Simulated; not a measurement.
Consider MgGe₂.

The calculation's input:

```
crystal:
  lattice:
    - [5.521485, -1.849846, 0.0]
    - [5.521485, 1.849846, 0.0]
    - [-3.217625, 0.0, 6.007774]
  atoms:
    - { symbol: Ge, position: [0.529234, 0.529234, 0.293621] }
    - { symbol: Ge, position: [0.470766, 0.470766, 0.706379] }
    - { symbol: Ge, position: [0.88039, 0.88039, 0.98544] }
    - { symbol: Ge, position: [0.11961, 0.11961, 0.01456] }
    - { symbol: Mg, position: [0.815286, 0.815286, 0.349253] }
    - { symbol: Mg, position: [0.184714, 0.184714, 0.650747] }
hamiltonian:
  xc: lda
  pseudopotentials: { kind: paw }
kpoints:
  mp_grid: { grid: [8, 8, 5] }
  band_path:
    path:
      - [[0.0, 0.0, -0.5], [0.0, 0.0, 0.0], [0.5, 0.0, 0.0]]
      - [[0.5, 0.0, -0.5], [0.0, 0.0, 0.0], [-0.5, -0.5, 0.5]]
      - [[-0.5, -0.5, 0.0], [0.0, 0.0, 0.0], [0.0, -0.5, 0.5]]
      - [[0.0, -0.5, 0.0], [0.0, 0.0, 0.0]]
    npoints: 14
scf:
  occupations: { method: fermi_dirac, width: 0.05 }
  n_extra_bands: 15
output:
  forces: true
  stress: true
  eigenvalues: true
  fatbands: true
  write_density: true
  write_potential: true
  elf: true
  volumetric_format: npy
```

Run with:

```sh
dft run input.yaml --threads 2 --pin off --max-ram 5632MiB --backend cpu --events-out ev --progress --plain --runs-dir out
```

Below, planes, directions and counts refer to the conventional cell (a = 11.04 Å, b = 3.70 Å, c = 6.82 Å, α = 90.00°, β = 118.17°, γ = 90.00°).

Space group C2/m; a cell that goes back to a database of computed crystals (as listed there, or changed since), not necessarily the ambient phase; computed pressure about −4 GPa in this cell.

Theory: Kohn-Sham DFT of a periodic cell, LDA, built-in PAW.

> What will maps of the valence pseudo-density and electron localisation function show?

Mg–Ge (2.89 Å): ρ is about 0.17 e/Å³ halfway, with its minimum of 0.13 e/Å³ about 1.1 Å from Mg; the ELF peaks at about 0.65 in the valence shell of Ge, 1.3 Å from its nucleus, and is about 0.60 at the midpoint.
Ge–Ge (2.70 Å): ρ is about 0.31 e/Å³ halfway; the ELF reaches about 0.55 near the midpoint.
Mg–Ge (2.94 Å): ρ is about 0.16 e/Å³ halfway, with its minimum of 0.12 e/Å³ about 1.1 Å from Mg; the ELF peaks at about 0.65 in the valence shell of Ge, 1.3 Å from its nucleus, and is about 0.60 at the midpoint.

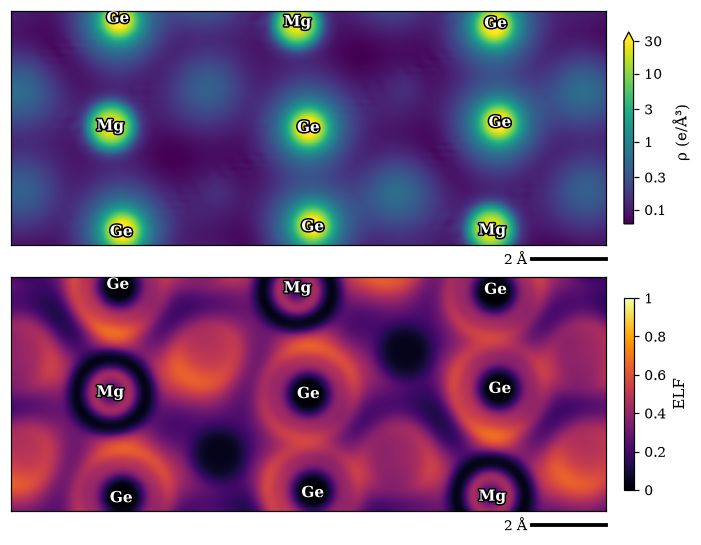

Computed valence pseudo-density and electron localisation function on the (111) plane of the conventional cell, in this order. Atoms just off the plane (Ge, 0.9 Å away) can leave unmarked features too.

The density is the valence pseudo-density of a PAW calculation; it isn't the true density close to the nuclei.

Cost: the LDA band structure behind this (6 atoms in its input) took 1.8 min of wall time on 2 threads of AMD EPYC 7R43 (Zen 3), with a peak memory of 0.75 GiB. The host was shared with other jobs. The program was a development build.
